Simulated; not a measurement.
MgZnO2: single-point calculation

- system: MgZnO2 (P1, 4 atoms in the cell)
- method: DFT PBEsol, scalar-relativistic, plane waves, PAW, no spin polarisation

The structure derives from a Materials Project entry. It belongs to a series of runs on one base structure; here: one atom moved. Figures and captions count atoms from 1; the log counts them from 0 in places.

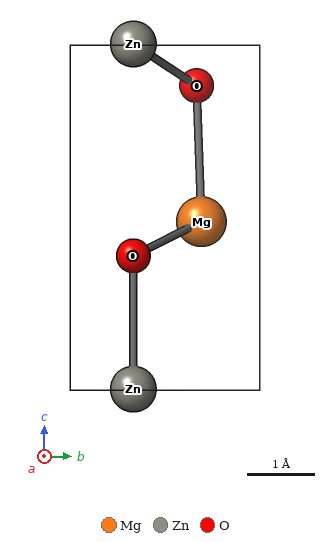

Fig. 1: The input geometry (ball-and-stick view of the cell of the calculation, along the a axis). Near neighbours in the crystal (not all of them lie inside the picture): Mg has 4 O at 1.91 to 2.06 Å; Zn has 4 O at 2.01 Å; O has 1 Mg at 2.06 Å and 3 Zn at 2.01 Å; O has 3 Mg at 1.91 to 2.04 Å and 1 Zn at 2.01 Å.

Input file
```yaml
crystal:
  lattice:
    - [3.3057012125, 0.0, 0.0]
    - [-1.6528506062, 2.8628212273, 0.0]
    - [0.0, 0.0, 5.2091]
  atoms:
    - { symbol: Mg, position: [0.3555404669, 0.6919564084, 0.4884621785] }
    - { symbol: Zn, position: [0.66666667, 0.33333333, 0.003184] }
    - { symbol: O, position: [0.33333333, 0.66666667, 0.882732] }
    - { symbol: O, position: [0.66666667, 0.33333333, 0.389344] }
basis:
  ecutwfc: 420
kpoints:
  mp_grid: { grid: [9, 9, 6] }
hamiltonian:
  xc: pbesol
scf:
  occupations: { method: gaussian, width: 0.02 }
output:
  forces: true
  stress: true
  eigenvalues: true
  populations: true
  write_density: true
  write_potential: true
  elf: true
  volumetric_format: npy
```

Hardware: 1 thread of an x86-64 CPU, shared host.

Run as:
```bash
dft run input.yaml --threads 1 --pin off --max-ram 1331MiB --backend cpu --events-out ev --progress --plain --runs-dir out
```

Output
```
Engine: dft, x86_64-unknown-linux-gnu
Pseudopotentials: kind: paw
Pseudopotential: Mg, paw, valence charge 10, recommended cutoff 420 eV (normal), Mg.paw
Pseudopotential: Zn, paw, valence charge 12, recommended cutoff 420 eV (normal), Zn.paw
Pseudopotential: O, paw, valence charge 6, recommended cutoff 420 eV (normal), O.paw
Functional definition: PBEsol
  exchange = pbesol_x
  correlation = pbesol_c
Crystal: 4 atoms, lattice volume = 49.297 Å³
Basis set: ecut = 420 eV, 977 PW (Γ), exchange–correlation on 48×48×72 points (8 copies of the dense FFT grid, shifted against one another)
Bands: 21, of which v1, the nominal top of the filled ones, is band 17 counted from 1 (16 counted from 0)
Symmetry: 1 space group operations
Space group: P1 (ITA 1), of the structure as read, at distance tolerance 3.7e-5 Å
k-points: 244 of 486 (time reversal used)
Non-local potential: Mg, projectors of the file, l = 0: 3, l = 1: 2, l = 2: 1
Non-local potential: Zn, projectors of the file, l = 0: 2, l = 1: 2, l = 2: 3, l = 3: 1
Non-local potential: O, projectors of the file, l = 0: 2, l = 1: 2, l = 2: 1
PAW form: soft (Blöchl's): semilocal exchange-correlation on the pseudo side does not see the compensation charge
PAW frozen core: Mg, regenerated for the run's functional, and the local potential with it (the file was generated under x = pbe(κ = 0.804, μ = 0.2195149727645171), c = pbe(β = 0.06672455060314922))
PAW frozen core: Zn, regenerated for the run's functional, and the local potential with it (the file was generated under x = pbe(κ = 0.804, μ = 0.2195149727645171), c = pbe(β = 0.06672455060314922))
PAW frozen core: O, regenerated for the run's functional, and the local potential with it (the file was generated under x = pbe(κ = 0.804, μ = 0.2195149727645171), c = pbe(β = 0.06672455060314922))
PAW one-centre angular grid: Mg, 110 points (default); XC on 64 Gauss nodes
PAW one-centre angular grid: Zn, 590 points (default); XC on 64 Gauss nodes
PAW one-centre angular grid: O, 110 points (default); XC on 64 Gauss nodes
Initial density: superposition of atomic densities (neutral atoms: chi_scale 0, normalization atom), corrected by the library's trained network
Initial wavefunctions: pseudopotential atomic-orbital guess
Functional: x = pbesol(κ = 0.804, μ = 0.12345679012345678), c = pbesol(β = 0.046)
SCF iter   1: F=—  HF=-6317.739635 eV  |F-HF|=—  |Δ(HF+E_count)|=         —  Δρ=1.49e-2  dr2=9.30e-2  ethr=1.77e-3  ⟨swp⟩=6.3  Hψ=24651  notcnv=0
preconditioner: auto → Resta (q_TF=auto, 2.564 Å⁻¹)  ε∞=5.4  [insulator: Δε(μ)=1.436 eV  Ē_g=12.853 eV  σ=0.020 eV  W_gap=1.00  n_scr=22 (ndim 8)  ℏωp=27.0 eV  f_vac=0.043  D(μ)=0.00/eV (n_scr^D=0)  ε∞_Penn≈5.4]
SCF iter   2: F=—  HF=-6317.714958 eV  |F-HF|=—  |Δ(HF+E_count)|=   2.47e-2  Δρ=2.59e-3  dr2=1.37e-3  ethr=2.74e-4  ⟨swp⟩=2.4  Hψ=10126  notcnv=0
SCF iter   3: F=—  HF=-6317.714718 eV  |F-HF|=—  |Δ(HF+E_count)|=   2.40e-4  Δρ=1.11e-3  dr2=4.91e-4  ethr=4.01e-6  ⟨swp⟩=2.0  Hψ=9954  notcnv=0
SCF iter   4: F=—  HF=-6317.714733 eV  |F-HF|=—  |Δ(HF+E_count)|=   1.51e-5  Δρ=4.89e-4  dr2=1.12e-4  ethr=1.44e-6  ⟨swp⟩=1.9  Hψ=7437  notcnv=0
SCF iter   5: F=—  HF=-6317.714726 eV  |F-HF|=—  |Δ(HF+E_count)|=   7.24e-6  Δρ=1.86e-4  dr2=1.38e-5  ethr=3.30e-7  ⟨swp⟩=2.0  Hψ=7621  notcnv=0
SCF iter   6: F=—  HF=-6317.714752 eV  |F-HF|=—  |Δ(HF+E_count)|=   2.61e-5  Δρ=4.76e-5  dr2=1.26e-6  ethr=4.05e-8  ⟨swp⟩=2.0  Hψ=7810  notcnv=0
SCF iter   7: F=—  HF=-6317.714753 eV  |F-HF|=—  |Δ(HF+E_count)|=   1.41e-6  Δρ=4.77e-5  dr2=6.95e-7  ethr=3.69e-9  ⟨swp⟩=2.0  Hψ=8273  notcnv=0
SCF iter   8: F=-6317.714753 eV  HF=-6317.714753 eV  |F-HF|=3.54e-8  |Δ(HF+E_count)|=   2.08e-7  Δρ=7.48e-6  dr2=2.23e-8  ethr=2.94e-10  ⟨swp⟩=7.0  Hψ=34744  notcnv=0
SCF 1 converged in 8 iterations: F = -6317.714753 eV  dr2 = 2.23e-8
  greatest PAW one-centre occupation: 1.000 electrons in one spin orbital (limit 2), on the Mg atom at site 0 (counted from 0), in its partial waves of l = 0
```

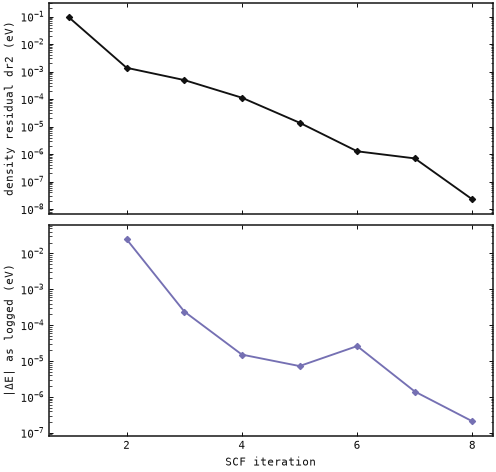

Fig. 2: Convergence of the self-consistent field: density residual dr2 and size of the energy change against the SCF iteration. The residual falls at every step.

```
SCF converged after 8 iterations
Free energy (F): -6317.714753 eV
Harris-Foulkes:  -6317.714753 eV  (|F-HF|=3.54e-8)
Internal energy: -6317.714753 eV  (E = F + TS)
E sigma→0 (E₀):  -6317.714753 eV
Fermi energy:    6.527925 eV
--- Per-component energies (eV) ---
  E_band       = -319.952582
  E_kinetic    = 556.765984
  E_local      = -3932.125543  (includes V_loc(G=0)·N_el)
  E_nonlocal   = 812.731576
  E_hartree    = 1509.455372
  E_xc         = -309.832373
  E_vxc        = -276.512541  (∫ρ·V_xc dr)
  E_paw        = -2380.220598  (= ΣΔE_a)
  E_vpaw       = -499.730067  (= ΣTr[D̂ρ^β])
  E_aug_tail   = 0.004457  (compensation charges beyond the density's cutoff)
  E_ewald      = -2575.420422
  E_core_change = 0.926793  (= ΣΔE_core)
  E_smearing   = -0.000000  (= −TS)
  E_closure    = 0.000000  (closes the sum)
  Σ components = -6317.714753   (vs F -6317.714753, Δ=0.00e0)
--- Forces (eV/Å), atoms counted from 1 ---
  atom   1  Mg    -0.23724598    -0.80430787     0.45549592
  atom   2  Zn     0.00803551     0.02435021    -0.12812933
  atom   3  O      0.01899005     0.04389821     0.00196812
  atom   4  O      0.21022746     0.73607365    -0.32928242
  max |Σ_I F_I| component: 5.23e-5 eV/Å
--- Stress (GPa, compression-positive) ---
       -5.978170      -0.693991      -0.265247
       -0.693992      -2.143869      -1.029127
       -0.265248      -1.029128      -5.897082
  P = ⅓ Tr σ = -4.6730 GPa (-46.730 kbar)
--- Band table (eV; the first three rows and the last of 244) ---
  k-point 0: bands = ["-66.5378", "-33.5083", "-33.4813", "-33.4644", "-11.3572", "-10.6209", "0.6356", "0.6363", "0.9976", "1.4378", "1.5717", "1.5795", "4.3195", "4.4391", "5.5266", "5.7345", "5.7437", "7.3122", "12.2153", "14.3892", "18.7409"]
  k-point 1: bands = ["-66.5378", "-33.5083", "-33.4813", "-33.4644", "-11.3139", "-10.6694", "0.6350", "0.6357", "0.8310", "1.5674", "1.5753", "1.6868", "4.3375", "4.4590", "5.1521", "5.7231", "5.7306", "7.8146", "11.8749", "14.7337", "18.6728"]
  k-point 2: bands = ["-66.5378", "-33.5084", "-33.4813", "-33.4644", "-11.1982", "-10.7955", "0.6329", "0.6343", "0.6551", "1.5590", "1.5670", "2.0557", "4.3732", "4.4988", "4.5940", "5.7000", "5.7033", "8.7533", "11.1212", "15.5638", "18.2178"]
  k-point 243: bands = ["-66.5364", "-33.5075", "-33.5015", "-33.4719", "-10.7804", "-10.4746", "0.6328", "0.9453", "1.1285", "1.3392", "1.6193", "2.3176", "2.8434", "3.4088", "3.7383", "4.7269", "4.8901", "11.4466", "13.1113", "13.9293", "15.3098"]
--- Löwdin populations: 4 sites ---
  site symbol       q [e]
     0     Mg      8.4649
     1     Zn     10.6058
     2      O      7.2578
     3      O      7.3456
  spilling = 0.009583 (of n_electrons = 34.000000)
```

File populations.tsv
```
# site	symbol	l	j	q
# orbitals = lowdin
# n_electrons = 34.000000
# spilling = 0.009583
0	Mg	0_2S	-	1.997827
0	Mg	0_3S	-	0.467307
0	Mg	1_2P	-	5.999765
1	Zn	0_4S	-	0.628291
1	Zn	2_3D	-	9.977539
2	O	0_2S	-	1.871175
2	O	1_2P	-	5.386627
3	O	0_2S	-	1.855154
3	O	1_2P	-	5.490483
```

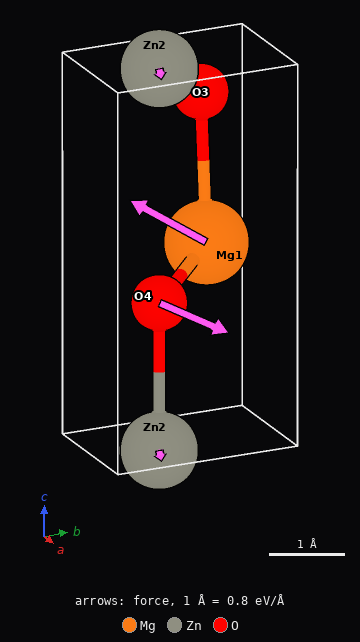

Fig. 3: Forces on the atoms as pink arrows (ball-and-stick view of the cell of the calculation, seen slightly off an axis; atoms are numbered from 1 in the order of the input); the smallest are left out. The largest act on Mg1 (0.95 eV/Å); O4 (0.83 eV/Å). The geometry is not a stationary point of this energy.

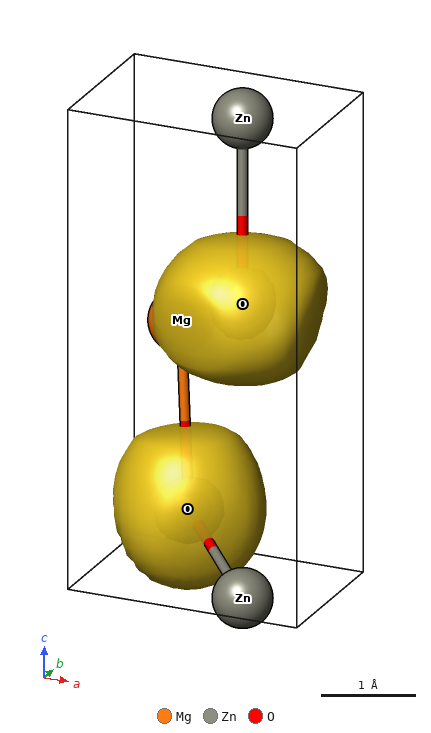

Fig. 4: Isosurface of the ELF at 0.7 (yellow), seen slightly off an axis. Core shells and regions of very low density are left out. Sticks mark near contacts. The outline is the cell set on symmetry axes. Profiles from the grid: Mg–O (1.91 Å): the ELF is about 0.35 at the midpoint. Zn–O (2.01 Å): the ELF is about 0.25 at the midpoint. In a PAW calculation such maps are meaningful between the atoms, not at the nuclei.

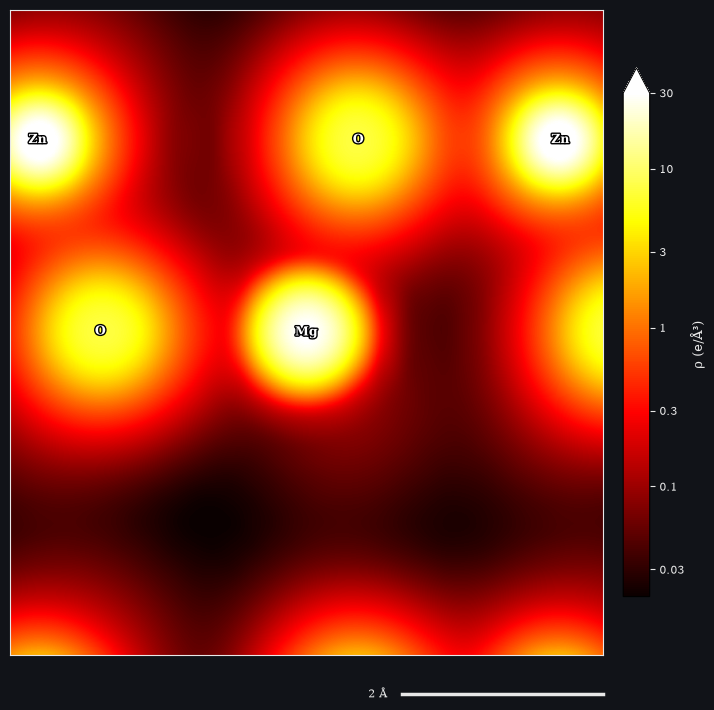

Fig. 5: Valence electron density on the (110) plane of the conventional cell. Atoms in the plane: Mg, Zn and O. Zn–O (2.01 Å): ρ is about 0.56 e/Å³ halfway. Mg–O (1.99 Å): ρ is about 0.44 e/Å³ halfway. Mg–O (2.06 Å): ρ is about 0.39 e/Å³ halfway. Away from the nuclei the density in this plane falls to 0.02 e/Å³ at its lowest.

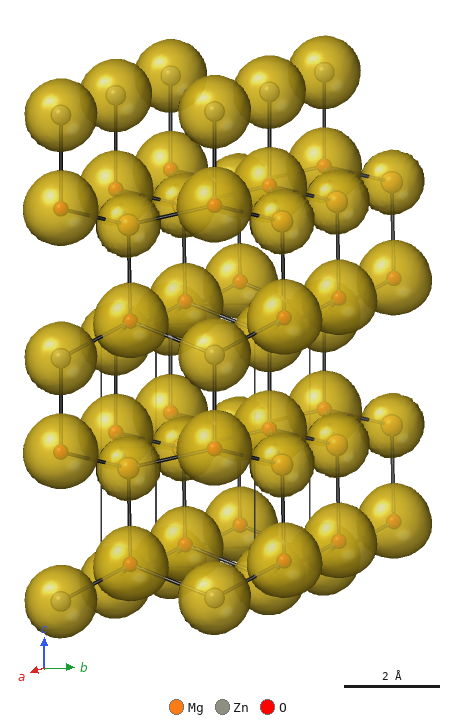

Fig. 6: Isosurface of the valence pseudo-density at 0.8 e/Å³ (yellow), seen slightly off an axis. Sticks mark near contacts. The outline is the cell set on symmetry axes. At this value the density breaks into separate islands; it holds about 75 % of the electrons treated as valence (semicore included). It is pinched off along the Mg–O (1.91 Å), Zn–O (2.01 Å), Mg–O (1.99 Å) and Mg–O (2.04 Å) contacts. On the grid the lowest density along these lines, outside the cores, is 0.44 e/Å³ (Mg–O, 1.91 Å), 0.55 e/Å³ (Zn–O, 2.01 Å), 0.37 e/Å³ (Mg–O, 1.99 Å) and 0.33 e/Å³ (Mg–O, 2.04 Å).

Key numbers

```csv
quantity,value
outcome,converged
space group (tolerance 0.01 Å),P1 (1)
electrons treated,34
free energy,−6317.7148 eV
Fermi energy,6.528 eV
gap on the k-point mesh,1.57 eV
pressure,−4.67 GPa
largest force (length of the vector),0.954 eV/Å
wall time,57 s
peak memory,0.53 GiB
```
